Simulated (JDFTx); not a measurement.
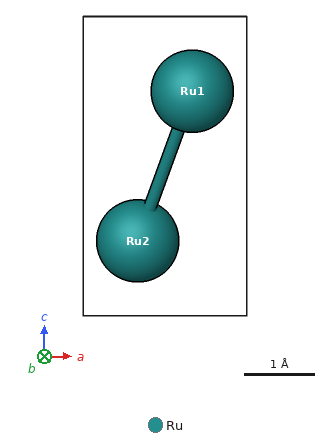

Fig. 1: The input geometry (ball-and-stick view of the cell of the calculation, along the b axis; atoms are numbered from 1 in the order of the input).

# Geometry relaxation, with input and output: Ru (part 1 of 2)

System: Ru (P6₃/mmc, 2 atoms in the cell).
Method: Kohn-Sham DFT of a periodic cell, PBE, PseudoDojo-SR-PBE-0.5-standard, no spin polarisation (JDFTx 1.7.0 (patched build)).

The structure derives from an entry of the Crystallography Open Database.

Input file
```
lattice \
    2.7058000000    -1.3529000000     0.0000000000 \
    0.0000000000     2.3432915376     0.0000000000 \
    0.0000000000     0.0000000000     4.2819000000
latt-scale 1.889726124626 1.889726124626 1.889726124626
coords-type Lattice
ion Ru     0.6666666667     0.3333333333     0.7500000000 1
ion Ru     0.3333333333     0.6666666667     0.2500000000 1

ion-species pseudo/Ru.upf
elec-cutoff 42 336
elec-ex-corr gga-PBE
kpoint-folding 6 6 3
elec-smearing Fermi 0.0018374661
elec-n-bands 23
electronic-SCF nIterations 100 energyDiffThreshold 1e-09
electronic-minimize nIterations 30 energyDiffThreshold 1e-7
forces-output-coords Cartesian
lattice-minimize nIterations 40 energyDiffThreshold 1e-6

dump-name run.$VAR
dump End Ecomponents EigStats BandEigs Kpoints Forces Stress ElecDensity Dtot KEdensity
```

Machine: 1 thread of Arm Neoverse V1, 24 GiB of memory available, shared host.

Launch command:
```bash
jdftx -c 1 -i Ru.in -o Ru.out
```

Output
```
*************** JDFTx 1.7.0 (patched build) ***************

Input parsed successfully to the following command list (including defaults):
[... the input with its defaults ...]

---------- Setting up symmetries ----------

Found 24 point-group symmetries of the bravais lattice
Found 24 space-group symmetries with basis
Applied RMS atom displacement 2.95212e-10 bohrs to make symmetries exact.

---------- Initializing the Grid ----------
R =
[      5.11322     -2.55661            0  ]
[            0      4.42818            0  ]
[            0            0      8.09162  ]
unit cell volume = 183.213
G =
[    1.22881   0.709455         -0  ]
[          0    1.41891          0  ]
[          0         -0   0.776505  ]
Minimum fftbox size, Smin = [  44  44  68  ]
Chosen fftbox size, S = [  48  48  70  ]

---------- Initializing tighter grid for wavefunction operations ----------
R =
[      5.11322     -2.55661            0  ]
[            0      4.42818            0  ]
[            0            0      8.09162  ]
unit cell volume = 183.213
G =
[    1.22881   0.709455         -0  ]
[          0    1.41891          0  ]
[          0         -0   0.776505  ]
Minimum fftbox size, Smin = [  32  32  48  ]
Chosen fftbox size, S = [  32  32  48  ]

---------- Exchange Correlation functional ----------
Initalized PBE GGA exchange.
Initalized PBE GGA correlation.

---------- Setting up pseudopotentials ----------
Width of ionic core gaussian charges (only for fluid interactions / plotting) set to 0

Reading pseudopotential file 'pseudo/Ru.upf':
  'Ru' pseudopotential, 'PBE' functional
  Generated using ONCVPSP code by D. R. Hamann
  16 valence electrons, 4 orbitals, 6 projectors, 1001 radial grid points, with lMax = 2
    4S    l: 0   occupation:  2.0   eigenvalue: -2.806593
    4P    l: 1   occupation:  6.0   eigenvalue: -1.705763
    4D    l: 2   occupation:  7.0   eigenvalue: -0.191184
    5S    l: 0   occupation:  1.0   eigenvalue: -0.155807
  Core radius for overlap checks: 1.34 bohrs.

Initialized 1 species with 2 total atoms.

Folded 1 k-points by 6x6x3 to 108 k-points.

---------- Setting up k-points, bands, fillings ----------
Reduced to 14 k-points under symmetry.
Computing the number of bands and number of electrons
Calculating initial fillings.
nElectrons:  32.000000   nBands: 23   nStates: 14

----- Setting up reduced wavefunction bases (one per k-point) -----
average nbasis = 2381.880 , ideal nbasis = 2381.898

---------- Setting up ewald sum ----------
Optimum gaussian width for ewald sums = 2.018630 bohr.
Real space sum over 1521 unit cells with max indices [  6  6  4  ]
Reciprocal space sum over 2057 terms with max indices [  5  5  8  ]

---------- Allocating electronic variables ----------
Initializing wave functions:  linear combination of atomic orbitals
Note: number of bands (23) exceeds available atomic orbitals (20)
Ru pseudo-atom occupations:   s ( 2 0 )  p ( 6 )  d ( 8 )
	FillingsUpdate:  mu: +0.849629520  nElectrons: 32.000000
LCAOMinimize: Iter:   0  F: -190.3876997655924868  |grad|_K:  4.444e-03  alpha:  1.000e+00
	FillingsUpdate:  mu: +0.889640507  nElectrons: 32.000000
LCAOMinimize: Iter:   1  F: -190.4438506254240338  |grad|_K:  7.332e-05  alpha:  7.183e-01  linmin:  2.718e-01  cgtest: -8.891e-01
	FillingsUpdate:  mu: +0.889650207  nElectrons: 32.000000
[... 6 lines of inner loops ...]
	FillingsUpdate:  mu: +0.889023728  nElectrons: 32.000000
LCAOMinimize: Iter:   5  F: -190.4438646283929586  |grad|_K:  8.971e-09  alpha:  6.765e-01  linmin: -1.051e-01  cgtest:  5.046e-01
LCAOMinimize: Encountered beta<0, resetting CG.
LCAOMinimize: Converged (|Delta F|<1.000000e-06 for 2 iters).

--------- Lattice Minimization ---------

-------- Electronic minimization -----------
Will mix electronic density at each iteration.
	FillingsUpdate:  mu: +0.889023728  nElectrons: 32.000000
	FillingsUpdate:  mu: +0.884997019  nElectrons: 32.000000
SCF: Cycle:  0   F: -190.508459992054185   dF: -6.460e-02   |Residual|: 8.264e-02   |deigs|: 1.702e-01
	FillingsUpdate:  mu: +0.872609201  nElectrons: 32.000000
SCF: Cycle:  1   F: -190.514039698921408   dF: -5.580e-03   |Residual|: 2.677e-02   |deigs|: 1.454e-02
	FillingsUpdate:  mu: +0.869308020  nElectrons: 32.000000
SCF: Cycle:  2   F: -190.514278491660519   dF: -2.388e-04   |Residual|: 1.062e-02   |deigs|: 3.546e-03
	FillingsUpdate:  mu: +0.869863784  nElectrons: 32.000000
SCF: Cycle:  3   F: -190.514281017362379   dF: -2.526e-06   |Residual|: 2.677e-03   |deigs|: 8.526e-04
	FillingsUpdate:  mu: +0.869558734  nElectrons: 32.000000
SCF: Cycle:  4   F: -190.514286339754221   dF: -5.322e-06   |Residual|: 1.166e-03   |deigs|: 3.598e-04
	FillingsUpdate:  mu: +0.869305987  nElectrons: 32.000000
SCF: Cycle:  5   F: -190.514287247262388   dF: -9.075e-07   |Residual|: 7.055e-04   |deigs|: 3.098e-04
	FillingsUpdate:  mu: +0.869394902  nElectrons: 32.000000
SCF: Cycle:  6   F: -190.514287609667178   dF: -3.624e-07   |Residual|: 1.442e-04   |deigs|: 1.070e-04
	FillingsUpdate:  mu: +0.869390443  nElectrons: 32.000000
SCF: Cycle:  7   F: -190.514287621255306   dF: -1.159e-08   |Residual|: 8.886e-05   |deigs|: 9.159e-06
	FillingsUpdate:  mu: +0.869403161  nElectrons: 32.000000
SCF: Cycle:  8   F: -190.514287631463986   dF: -1.021e-08   |Residual|: 9.688e-06   |deigs|: 1.634e-05
	FillingsUpdate:  mu: +0.869403811  nElectrons: 32.000000
SCF: Cycle:  9   F: -190.514287632142043   dF: -6.781e-10   |Residual|: 4.737e-06   |deigs|: 7.098e-06
	FillingsUpdate:  mu: +0.869403756  nElectrons: 32.000000
SCF: Cycle: 10   F: -190.514287632278069   dF: -1.360e-10   |Residual|: 2.393e-06   |deigs|: 5.871e-06
SCF: Converged (|Delta E|<1.000000e-09 for 2 iters).

Setting wave functions to eigenvectors of Hamiltonian
# Lattice vectors:
R =
[      5.11322     -2.55661            0  ]
[            0      4.42818            0  ]
[            0            0      8.09162  ]
unit cell volume = 183.213

# Strain tensor in Cartesian coordinates:
[            0            0            0  ]
[            0            0            0  ]
[            0            0            0  ]

# Stress tensor in Cartesian coordinates [Eh/a0^3]:
[  -0.00025361            0            0  ]
[            0  -0.00025361            0  ]
[            0            0 -7.98712e-05  ]

# Ionic positions in lattice coordinates:
ion Ru   0.666666666666667   0.333333333333333   0.750000000000000 1
ion Ru   0.333333333333333   0.666666666666667   0.250000000000000 1

# Forces in Cartesian coordinates:
force Ru   0.000000000000000  -0.000000000000000   0.000000000000000 1
force Ru   0.000000000000000  -0.000000000000000   0.000000000000000 1

# Energy components:
   Eewald =     -163.9922064422760286
       EH =       28.3660800845385523
     Eloc =     -113.1868878500903861
      Enl =       15.5939749566959076
      Exc =      -34.1476514136170906
 Exc_core =       11.6458407089507983
       KE =       65.2069553356100329
-------------------------------------
     Etot =     -190.5138946201881822
       TS =        0.0003930120898905
-------------------------------------
        F =     -190.5142876322780694

LatticeMinimize: Iter:   0  F: -190.514287632278069  |grad|_K:  1.185e-02

#--- Lowdin population analysis ---
# oxidation-state Ru +0.087 +0.087

-------- Electronic minimization -----------
Will mix electronic density at each iteration.
	FillingsUpdate:  mu: +0.869403756  nElectrons: 32.000000
	FillingsUpdate:  mu: +0.865745843  nElectrons: 32.000000
SCF: Cycle:  0   F: -190.514415171193662   dF: -1.278e-05   |Residual|: 5.578e-04   |deigs|: 1.385e-05
	FillingsUpdate:  mu: +0.865818242  nElectrons: 32.000000
SCF: Cycle:  1   F: -190.514415412871813   dF: -2.417e-07   |Residual|: 1.859e-04   |deigs|: 8.629e-05
	FillingsUpdate:  mu: +0.865839831  nElectrons: 32.000000
SCF: Cycle:  2   F: -190.514415435908290   dF: -2.304e-08   |Residual|: 4.912e-05   |deigs|: 2.755e-05
	FillingsUpdate:  mu: +0.865827569  nElectrons: 32.000000
SCF: Cycle:  3   F: -190.514415438968030   dF: -3.060e-09   |Residual|: 2.461e-05   |deigs|: 1.504e-05
	FillingsUpdate:  mu: +0.865830750  nElectrons: 32.000000
SCF: Cycle:  4   F: -190.514415439668369   dF: -7.003e-10   |Residual|: 3.594e-06   |deigs|: 1.314e-05
	FillingsUpdate:  mu: +0.865831009  nElectrons: 32.000000
SCF: Cycle:  5   F: -190.514415439723763   dF: -5.539e-11   |Residual|: 1.499e-06   |deigs|: 8.964e-06
SCF: Converged (|Delta E|<1.000000e-09 for 2 iters).

Setting wave functions to eigenvectors of Hamiltonian
# Lattice vectors:
R =
[      5.12059     -2.56029            0  ]
[            0      4.43456            0  ]
[            0            0      8.09529  ]
unit cell volume = 183.824

# Strain tensor in Cartesian coordinates:
[    0.0014404            0            0  ]
[            0    0.0014404            0  ]
[            0            0  0.000453637  ]

# Stress tensor in Cartesian coordinates [Eh/a0^3]:
[ -0.000209783            0            0  ]
[            0 -0.000209783            0  ]
[            0            0 -5.29567e-05  ]

# Ionic positions in lattice coordinates:
ion Ru   0.666666666666667   0.333333333333333   0.750000000000000 1
ion Ru   0.333333333333333   0.666666666666667   0.250000000000000 1

# Forces in Cartesian coordinates:
force Ru  -0.000000000000000   0.000000000000000  -0.000000000000000 1
force Ru  -0.000000000000000   0.000000000000000  -0.000000000000000 1

# Energy components:
   Eewald =     -163.8087142729802395
       EH =       28.4459673764479284
     Eloc =     -113.4425999739732731
      Enl =       15.5923863166147960
      Exc =      -34.1434954232579813
 Exc_core =       11.6458407232306591
       KE =       65.1965913976238483
-------------------------------------
     Etot =     -190.5140238562942443
       TS =        0.0003915834295312
-------------------------------------
        F =     -190.5144154397237628

LatticeMinimize: Iter:   1  F: -190.514415439723763  |grad|_K:  9.754e-03  alpha:  1.000e+00  linmin: -9.991e-01

#--- Lowdin population analysis ---
# oxidation-state Ru +0.087 +0.087

-------- Electronic minimization -----------
Will mix electronic density at each iteration.
	FillingsUpdate:  mu: +0.865831009  nElectrons: 32.000000
	FillingsUpdate:  mu: +0.850489263  nElectrons: 32.000000
SCF: Cycle:  0   F: -190.514686400609264   dF: -2.294e-04   |Residual|: 2.480e-03   |deigs|: 1.476e-04
	FillingsUpdate:  mu: +0.850813572  nElectrons: 32.000000
SCF: Cycle:  1   F: -190.514690773915277   dF: -4.373e-06   |Residual|: 7.317e-04   |deigs|: 3.847e-04
	FillingsUpdate:  mu: +0.850888293  nElectrons: 32.000000
SCF: Cycle:  2   F: -190.514691111340682   dF: -3.374e-07   |Residual|: 2.032e-04   |deigs|: 9.419e-05
	FillingsUpdate:  mu: +0.850841161  nElectrons: 32.000000
SCF: Cycle:  3   F: -190.514691156600946   dF: -4.526e-08   |Residual|: 8.139e-05   |deigs|: 5.312e-05
	FillingsUpdate:  mu: +0.850849128  nElectrons: 32.000000
SCF: Cycle:  4   F: -190.514691163739286   dF: -7.138e-09   |Residual|: 1.914e-05   |deigs|: 1.086e-05
	FillingsUpdate:  mu: +0.850852742  nElectrons: 32.000000
SCF: Cycle:  5   F: -190.514691164691556   dF: -9.523e-10   |Residual|: 1.288e-05   |deigs|: 5.762e-06
	FillingsUpdate:  mu: +0.850850551  nElectrons: 32.000000
SCF: Cycle:  6   F: -190.514691165008514   dF: -3.170e-10   |Residual|: 2.855e-06   |deigs|: 6.895e-06
SCF: Converged (|Delta E|<1.000000e-09 for 2 iters).

Setting wave functions to eigenvectors of Hamiltonian
# Lattice vectors:
R =
[      5.15284     -2.57642            0  ]
[            0      4.46249            0  ]
[            0            0       8.1076  ]
unit cell volume = 186.43

# Strain tensor in Cartesian coordinates:
[   0.00774762            0            0  ]
[            0   0.00774762            0  ]
[            0            0   0.00197532  ]

# Stress tensor in Cartesian coordinates [Eh/a0^3]:
[ -2.99452e-05            0            0  ]
[            0 -2.99452e-05            0  ]
[            0            0  4.91452e-05  ]

# Ionic positions in lattice coordinates:
ion Ru   0.666666666666667   0.333333333333333   0.750000000000000 1
ion Ru   0.333333333333333   0.666666666666667   0.250000000000000 1

# Forces in Cartesian coordinates:
force Ru   0.000000000000000   0.000000000000000  -0.000000000000000 1
force Ru  -0.000000000000000   0.000000000000000  -0.000000000000000 1

# Energy components:
   Eewald =     -163.0344310969208834
       EH =       28.7857712453746544
     Eloc =     -114.5252140505092768
      Enl =       15.5856916740914144
      Exc =      -34.1262421006439709
 Exc_core =       11.6458408276311332
       KE =       65.1542764214376007
-------------------------------------
     Etot =     -190.5143070795393498
       TS =        0.0003840854691568
-------------------------------------
        F =     -190.5146911650085144

LatticeMinimize: Iter:   2  F: -190.514691165008514  |grad|_K:  2.129e-03  alpha:  1.000e+00  linmin: -5.160e-01

#--- Lowdin population analysis ---
# oxidation-state Ru +0.088 +0.088

-------- Electronic minimization -----------
Will mix electronic density at each iteration.
	FillingsUpdate:  mu: +0.850850551  nElectrons: 32.000000
	FillingsUpdate:  mu: +0.850461760  nElectrons: 32.000000
SCF: Cycle:  0   F: -190.514709576830143   dF: -9.183e-06   |Residual|: 3.311e-04   |deigs|: 1.621e-05
	FillingsUpdate:  mu: +0.850474974  nElectrons: 32.000000
SCF: Cycle:  1   F: -190.514709735666713   dF: -1.588e-07   |Residual|: 1.289e-04   |deigs|: 1.715e-05
	FillingsUpdate:  mu: +0.850480660  nElectrons: 32.000000
SCF: Cycle:  2   F: -190.514709763693503   dF: -2.803e-08   |Residual|: 3.574e-05   |deigs|: 7.500e-06
	FillingsUpdate:  mu: +0.850478207  nElectrons: 32.000000
SCF: Cycle:  3   F: -190.514709769371905   dF: -5.678e-09   |Residual|: 1.093e-05   |deigs|: 4.406e-06
	FillingsUpdate:  mu: +0.850478613  nElectrons: 32.000000
SCF: Cycle:  4   F: -190.514709770634397   dF: -1.262e-09   |Residual|: 4.013e-06   |deigs|: 3.030e-06
	FillingsUpdate:  mu: +0.850478564  nElectrons: 32.000000
SCF: Cycle:  5   F: -190.514709770930892   dF: -2.965e-10   |Residual|: 1.333e-06   |deigs|: 2.985e-06
	FillingsUpdate:  mu: +0.850478566  nElectrons: 32.000000
SCF: Cycle:  6   F: -190.514709771011042   dF: -8.015e-11   |Residual|: 3.236e-07   |deigs|: 5.885e-06
SCF: Converged (|Delta E|<1.000000e-09 for 2 iters).

Setting wave functions to eigenvectors of Hamiltonian
# Lattice vectors:
R =
[      5.15776     -2.57888            0  ]
[            0      4.46675            0  ]
[            0            0      8.09441  ]
unit cell volume = 186.483

# Strain tensor in Cartesian coordinates:
[   0.00871094            0            0  ]
[            0   0.00871094            0  ]
[            0            0  0.000345151  ]
```
